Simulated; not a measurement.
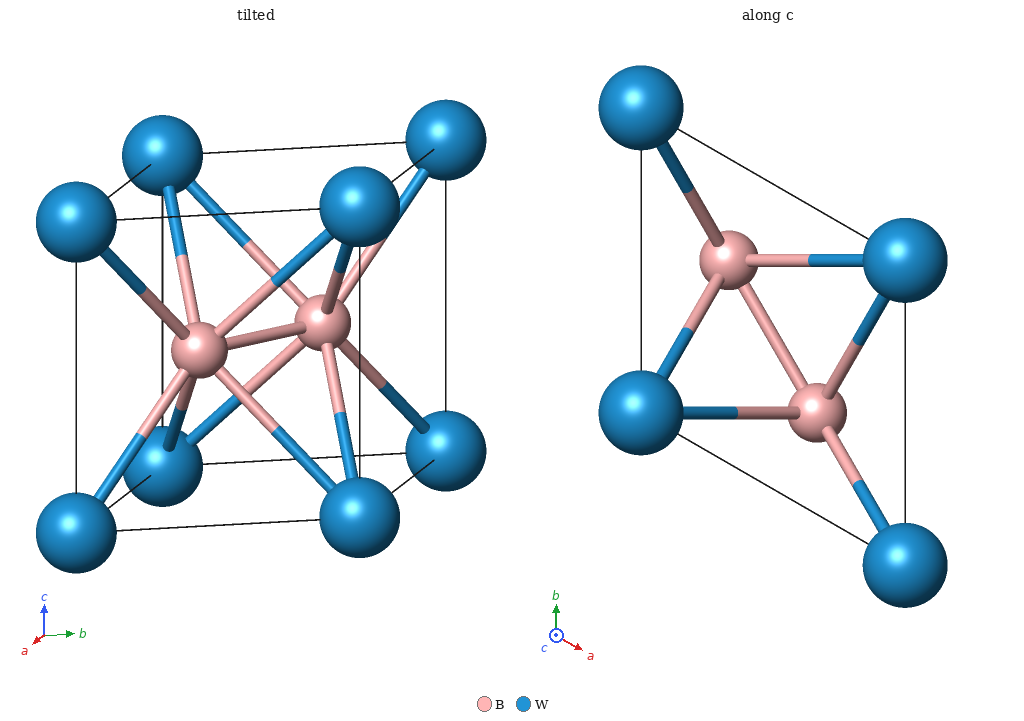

A ball-and-stick rendering, viewed slightly off an axis and along the c axis. The frame is the conventional unit cell; atoms at its boundary are shown with their periodic copies. Cell: a = 3.01 Å, b = 3.01 Å, c = 3.32 Å, α = 90.00°, β = 90.00°, γ = 120.00°.

Starting structure: a structure as deposited in the Crystallography Open Database. Earlier steps of the study may have refined or changed the cell and positions. It went into a calculation with the program.

> Describe the crystal.

This is B2W. It belongs to space group P6/mmm (No. 191) and has a primitive hexagonal lattice. The prototype is AlB₂ type. There are 3 atoms in the cell: 2 B, 1 W. B is coordinated by six W and three B (about 2.4 Å to W, 1.7 Å to B). About every W there are twelve B at about 2.4 Å. Some metal-metal contacts may not be counted. The bonds build a three-dimensional framework.

Results below were computed with DFT PBEsol, scalar-relativistic, plane waves, PAW; the settings were an energy cutoff of 420 eV, k-points on an 18×18×12 grid, Gaussian smearing of 0.1 eV, no spin polarisation.

> What does the calculation say: metal or gapped?

No gap: in this calculation bands cross the Fermi level.

> What does a Bader analysis give?

B -0.52 e; W +1.05 e.

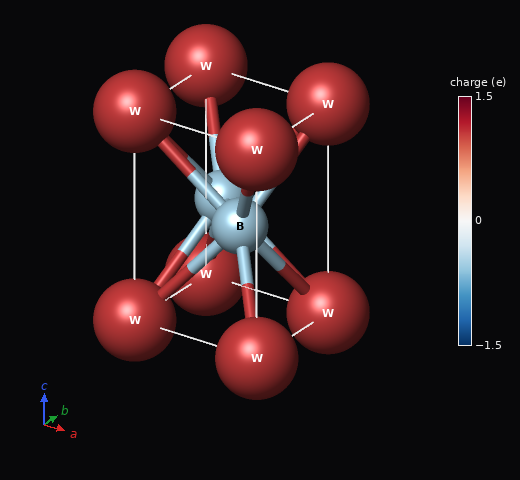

The atoms coloured by those charges. The run's cell of 3 atoms is drawn.

> Do the forces and the stress vanish for this geometry?

Yes. All forces vanish to within 0.01 eV/Å. The pressure is 0.0 GPa, close to zero.

A run of the PBEsol single point behind this (3 atoms in its input) took 48 s of wall time on one thread of Arm Neoverse V1, with a peak memory of 0.44 GiB. Launch command: `dft run input.yaml --threads 1 --pin off --max-ram 2560MiB --backend cpu --events-out ev --progress --plain --runs-dir out`. The host was shared with other jobs. The program was a development build.
